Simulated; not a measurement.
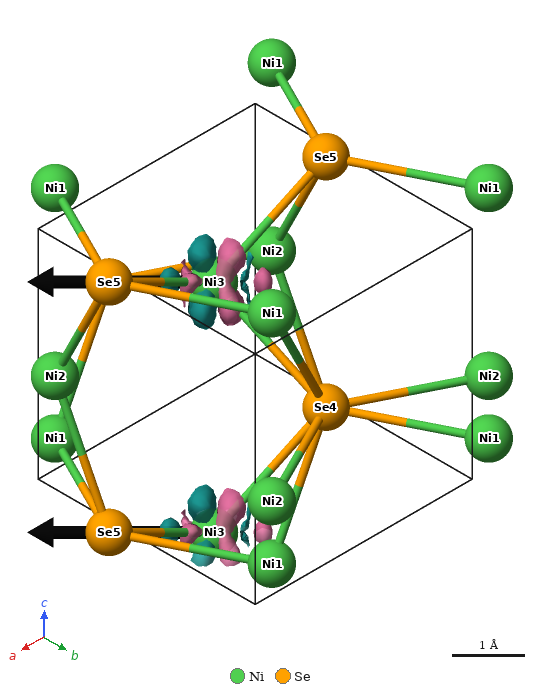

*Ni$_{3}$Se$_{2}$. Ni3 was moved by 0.05 Å along [1 −1 0] in the axes of the cell drawn (arrow, not to scale). Change of the density less the rigid motion of the neutral atom's own density: teal surfaces at +0.02 and pink ones at −0.02 e/Å³, in the cell of the calculation (origin moved) seen along [111].*

Space group R32; the calculation finds a residual pressure of about 2 GPa at this fixed cell; spin-polarised. Not relaxed before the move (largest force component 0.5 eV/Å).

Level of theory: DFT PBE, scalar-relativistic, plane waves, PAW.

In a PAW calculation such maps are meaningful between the atoms, not at the nuclei.

```yaml
crystal:
  lattice:
    - [3.01509, 1.74076, 2.42004]
    - [-3.01509, 1.74076, 2.42004]
    - [0.00000, -3.48153, 2.42004]
  atoms:
    - { symbol: Ni, position: [0.50000, 0.25000, 0.75000] }
    - { symbol: Ni, position: [0.75000, 0.50000, 0.25000] }
    - { symbol: Ni, position: [0.25829, 0.74171, 0.50000] }
    - { symbol: Se, position: [0.25000, 0.25000, 0.25000] }
    - { symbol: Se, position: [0.75000, 0.75000, 0.75000] }
```

Question: Describe the electronic response.

Answer: About 0.05 e is rearranged in the cell. Outside the cores the largest gain lies at the edge of the masked core of Ni, and the largest loss lies there too, on other sides.

Question: How much does the computed force on the atom change?

Answer: The force on it changes by 0.49 eV/Å along the move, against it: a stiffness of about 9.9 eV/Å² for this sublattice shift.

Run times: of two timed runs behind this (inputs of 5 atoms), the shorter took 60 s of wall time and the longer 77 s, on 2 threads of AMD EPYC 7R43 (Zen 3). Launch command: `dft run input.yaml --threads 2 --pin off --max-ram 4096MiB --backend cpu --events-out ev --progress --plain --runs-dir out`. The hosts were shared with other jobs. The program was a development build.
